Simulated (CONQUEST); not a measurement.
## Run report: ZrSe₂, single-point calculation at one volume of an equation of state

System: ZrSe₂ (P-3m1, 6 atoms in the cell).
Method: Kohn-Sham DFT of a periodic cell, PBEint, PseudoDojo NC PBEsol, no spin polarisation (CONQUEST 1.3).

The structure derives from an entry of the Crystallography Open Database. It belongs to a series of runs on one base structure; here: volume scaled by 1.06.

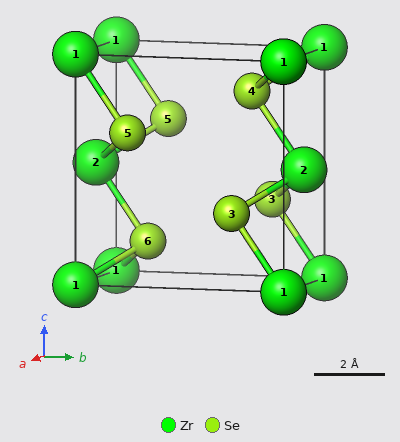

*The structure as given in the input (ball-and-stick view of the cell of the calculation, seen slightly off an axis; atoms are numbered from 1 in the order of the input).*

Near neighbours in the crystal (not all of them lie inside the picture): Zr has 6 Se at 2.74 Å; Se has 3 Zr at 2.74 Å.

**Summary**

```json
{"quantity": "outcome", "value": "converged"}
{"quantity": "space group (tolerance 0.01 Å)", "value": "P-3m1 (164)"}
{"quantity": "electrons treated", "value": "88"}
{"quantity": "free energy", "value": "−15940.6586 eV"}
{"quantity": "Fermi energy", "value": "−15.076 eV"}
{"quantity": "gap on the k-point mesh", "value": "0.25 eV"}
{"quantity": "pressure", "value": "−3.12 GPa"}
{"quantity": "largest force (length of the vector)", "value": "0.075 eV/Å"}
{"quantity": "hardware", "value": "1 thread of AMD EPYC (Zen 5), 16 GiB of memory available, shared host"}
{"quantity": "wall time", "value": "26 s"}
{"quantity": "peak memory", "value": "0.71 GiB"}
```

Settings chosen away from the usual ones: volume scaled by 1.06. Further notes kept with the run: read_and_write: Functional in input file differs to pseudopotential but proceeding: -60062 -116133. Points of doubt noted for this run: output prints bohr positions as angstrom; potential of other functional; small atomic basis.

**The input**
```
IO.Title ZrSe2
IO.Coordinates coords.dat
IO.FractionalAtomicCoords T
IO.Iprint 2
IO.Iprint_init 1
General.NumberOfSpecies 2
General.PseudopotentialType hamann
General.DistanceUnits A
General.FunctionalType -60062
General.DifferentFunctional T
AtomMove.TypeOfRun static
AtomMove.FullStress T
Grid.PointsAlongX 36
Grid.PointsAlongY 60
Grid.PointsAlongZ 64
DM.SolutionMethod diagon
Diag.MPMesh T
Diag.GammaCentred T
Diag.MPMeshX 6
Diag.MPMeshY 4
Diag.MPMeshZ 4
Diag.kT 0.00099223
minE.SCTolerance 1e-6
SC.MaxIters 100
IO.AtomChargeOutput T
General.NeutralAtom F
%block ChemicalSpeciesLabel
1 91.220 Zr
2 78.960 Se
%endblock
```

Launched with:
```bash
Conquest
```

**Log**
```
Simulation cell dimensions:     3.8725 A  x     6.3134 A  x     6.7073 A

      Atomic coordinates (A )
         Atom         X         Y         Z  Species
            1    0.0000    0.0000    0.0000        1
            2    3.6590    0.0000    6.3375        1
            3    0.0000    8.9480    4.2250        2
            4    3.6590    8.9480   10.5625        2
            5    0.0000    2.9827    8.4500        2
            6    3.6590    2.9827    2.1125        2

         Monkhorst-Pack mesh:   6 x   4 x   4 gamma-centred
        This calculation includes non-local pseudopotentials,
         with a maximum core radius of      8.21534024

    Job title: ZrSe2
    Job to be run: static calculation

    Ground state search:
      Support functions represented with PAO basis
      1:1 PAO to SF mapping
      Non-spin-polarised electrons
      Solving for the K matrix using diagonalisation
      Using Fermi-Dirac smearing

    Integration grid size:     36 x   60 x   64

    Integration grid spacing:  0.108 A  x 0.105 A  x 0.105 A

    Number of species:  2
    --------------------------------------------------------
    |   #  mass (au)  Charge (e)  SF Rad (A )  NSF  Label  |
    --------------------------------------------------------
    |   1     91.220      12.000        4.518   13  Zr     |
    |   2     78.960      16.000        3.550   14  Se     |
    --------------------------------------------------------
          SCF tolerance:                 0.00000100
          SCF iterations:               100

    LibXC version:  6. 2. 2
    Using the GGA functional PBE for hybrid interfaces
    Using the GGA functional PBE for hybrid interfaces

           radial cut-off to be used is taken to be max PAO cut-off radius for this species:    8.215340

           greatest ang. mom. for making density from PAOs:  2

           radial cut-off to be used is taken to be max PAO cut-off radius for this species:    6.366323

           greatest ang. mom. for making density from PAOs:  2
    Minimum blocs/proc is     2160. Maximum blocs/proc is     2160

         edge lengths of orthorhombic supercell:    7.317945   11.930677   12.675052 a.u.

         set_ewald: cartesian components of real-cell primitive translations vectors:

         vector no:  1:    7.317945    0.000000    0.000000
         vector no:  2:    0.000000   11.930677    0.000000
         vector no:  3:    0.000000    0.000000   12.675052

         volume of real-space cell:        1106.633882

         const_zeta_0:  0.142859067326E+01 const_zeta_1:  0.285718134653E+01
         const_phi_0:  0.523376810702E+01 const_phi_1:  0.525310014678E+01
         total charge:  0.880000000000E+02 mean-square charge:  0.218666666667E+03
         mean number density:  0.542184736960E-02 mean interparticle distance:  0.353119229098E+01

         cartesian components of reciprocal-space primitive vectors:

         basis vector no:  1:    0.858600    0.000000    0.000000
         basis vector no:  2:    0.000000    0.526641    0.000000
         basis vector no:  3:    0.000000    0.000000    0.495713

         radius of sphere inscribed in real-space cell:    3.658972

         no. of atoms in cell:    6

         lower bound on inter-particle separation:    3.658972

         run_mode:  0
 Ewald gamma:  0.531614041750E-01
 Ewald real_space cutoff distance:  0.227010256743E+02
 Ewald recip-space cutoff wavevector:  0.242230815424E+01

         set_ewald: Ewald Gaussian self-energy: -0.170669973285E+03 Ewald net-charge energy: -0.206768708407E+03

         integer limits for recip-space covering set:    2    4    4

         nos of partitions in cell edges:    1    2    2

         partition cell vectors:

         partition cell vector no:    1       7.317945    0.000000    0.000000
         partition cell vector no:    2       0.000000    5.965339    0.000000
         partition cell vector no:    3       0.000000    0.000000    6.337526

         diameter of sphere circumscribed round partition cell:   11.371096

        +++ ng_cover:       900
        +++ ncoverx, y, z:       9      10      10
        +++ nspanlx, y, z:       4       4       4
        +++ nx_origin, y, z:       1       1       1
    set_atom_dens: In set_atomic_density, electrons :      88.000000000000
 matrix_size & matrix_size_padH =           82          82

         ++++++ Ewald real-space energy:  0.587522637631E+02

         Ewald total energy: -0.311644564363E+03
    new_SC_potl: Starting.  Tolerance:  0.10000E-05

    PulayMixSC: Starting Pulay mixing, A_up =  0.500 A_dn =  0.500
    PulayMixSC: Spin non-polarised calculation.
          Harris-Foulkes Energy            :      -585.851099628130783 Ha
          (TS=0 as O(N) or entropic contribution is negligible)
          DFT Total Energy                 :      -585.725488342136146 Ha
          Total number of electrons        :        87.999999999999730
    PulayMixSC: Pulay iteration     1 residual:              0.14941E-02
          Harris-Foulkes Energy            :      -585.847752186657999 Ha
          GroundState Energy (E-(1/2)TS)   :      -585.847926022619504 Ha
          Free Energy (E-TS)               :      -585.848099858581122 Ha
          DFT Total Energy                 :      -585.609801819514587 Ha
          Total number of electrons        :        88.000038088695504
    PulayMixSC: Pulay iteration     2 residual:              0.13842E-02
          Harris-Foulkes Energy            :      -585.818884259611423 Ha
          (TS=0 as O(N) or entropic contribution is negligible)
          DFT Total Energy                 :      -585.772334959427440 Ha
          Total number of electrons        :        88.000049235840777
    PulayMixSC: Pulay iteration     3 residual:              0.67757E-03
          Harris-Foulkes Energy            :      -585.808746002400426 Ha
          GroundState Energy (E-(1/2)TS)   :      -585.808751208952344 Ha
          Free Energy (E-TS)               :      -585.808756415504263 Ha
          DFT Total Energy                 :      -585.806995039199137 Ha
          Total number of electrons        :        88.000072598126792
    PulayMixSC: Pulay iteration     4 residual:              0.14172E-03
          Harris-Foulkes Energy            :      -585.808417859807150 Ha
          GroundState Energy (E-(1/2)TS)   :      -585.808421038540814 Ha
          Free Energy (E-TS)               :      -585.808424217274592 Ha
          DFT Total Energy                 :      -585.808326187254238 Ha
          Total number of electrons        :        88.000080617971577
    PulayMixSC: Pulay iteration     5 residual:              0.37336E-04
          Harris-Foulkes Energy            :      -585.808394831033070 Ha
          GroundState Energy (E-(1/2)TS)   :      -585.808396991280574 Ha
          Free Energy (E-TS)               :      -585.808399151528192 Ha
          DFT Total Energy                 :      -585.808382115163909 Ha
          Total number of electrons        :        88.000079405050187
    PulayMixSC: Pulay iteration     6 residual:              0.11914E-04
          Harris-Foulkes Energy            :      -585.808392357751700 Ha
          GroundState Energy (E-(1/2)TS)   :      -585.808394711051733 Ha
          Free Energy (E-TS)               :      -585.808397064351652 Ha
          DFT Total Energy                 :      -585.808391768981664 Ha
          Total number of electrons        :        88.000078661759474
    PulayMixSC: Pulay iteration     7 residual:              0.26882E-05
          Harris-Foulkes Energy            :      -585.808392025041258 Ha
          GroundState Energy (E-(1/2)TS)   :      -585.808394436101139 Ha
          Free Energy (E-TS)               :      -585.808396847161021 Ha
          DFT Total Energy                 :      -585.808392024114937 Ha
          Total number of electrons        :        88.000078931222788
    PulayMixSC: Pulay iteration     8 residual:              0.19547E-06
    PulayMixSC: Reached SCF tolerance of  0.19547E-06 after      8 iterations
      | Number of electrons      =        88.000079
      |* band energy as 2Tr[K.H] =      -144.213582255026552 Ha
      |  ion-ion energy          =      -311.644564362864344 Ha
      |  Ha correction           =      -174.510672971163160 Ha
      |  XC correction           =       -31.634847335629214 Ha
      | GS Energy as E-(1/2)TS   =      -585.808394436101139 Ha
      | Free Energy as E-TS      =      -585.808396847161021 Ha
      |* Harris-Foulkes energy   =      -585.808392025041258 Ha
      |* DFT total energy        =      -585.808392024114937 Ha
      |  estimated accuracy      =        -0.000000000926320 Ha

    force: Forces on atoms (Ha/A )
    force:  Atom   X              Y              Z
    force:     1   0.0000000000   0.0000000000  -0.0000000000
    force:     2  -0.0000000000   0.0000000000   0.0000000000
    force:     3   0.0000000000   0.0025376644   0.0011078826
    force:     4  -0.0000000000   0.0025376644   0.0011078826
    force:     5   0.0000000000  -0.0025376644  -0.0011078826
    force:     6  -0.0000000000  -0.0025376644  -0.0011078826

    force: Maximum force :        0.00253766(Ha/A ) on atom         6 in y direction
    force: Force Residual:        0.00226085 Ha/A
    force: Total stress:          4.04641055     0.00000000     0.00000000 GPa
                             0.00000000     1.03042320    -0.00778677
                             0.00000000    -0.00778677     4.28549239
    force: Average pressure:     -3.12077538 GPa

    force: Finished force
    get_E_and_F: Change in energy during last step of electronic optimisation:  0.33271E-06

    BIBLIOGRAPHY: Please consider citing the following references in the conquest.bib file

    CONQUEST:         Bowler2002pt, Miyazaki2004, Nakata2020
    Basis:            Bowler2019
    DM:               Bowler:2006xr
    Pseudopotentials: Hamann2013, Bowler2019
    XC references from LibXC:

    Warnings written to file Conquest_warnings; please check
```

**File coords.dat**
```
    3.8724894996     0.0000000000     0.0000000000
    0.0000000000     6.3134425964     0.0000000000
    0.0000000000     0.0000000000     6.7073485649
6
  0.0000000000   0.0000000000   0.0000000000 1 T T T
  0.5000000000   0.0000000000   0.5000000000 1 T T T
  0.0000000000   0.7500000000   0.3333333330 2 T T T
  0.5000000000   0.7500000000   0.8333333330 2 T T T
  0.0000000000   0.2500000000   0.6666666670 2 T T T
  0.5000000000   0.2500000000   0.1666666670 2 T T T
```

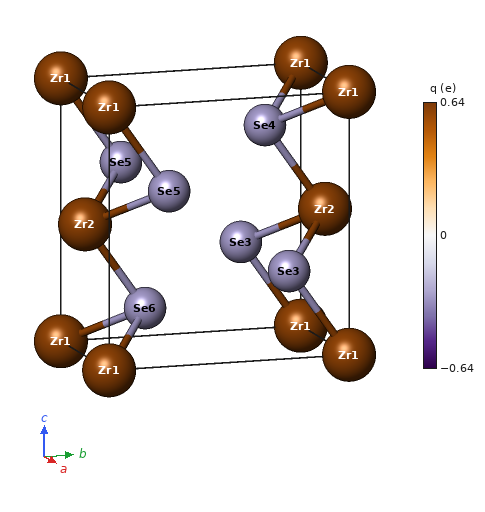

*Mulliken charges, as the colour of each atom (ball-and-stick view of the cell of the calculation, seen slightly off an axis; atoms are numbered from 1 in the order of the input).*

By element: Zr +0.61 and Se −0.30 e.
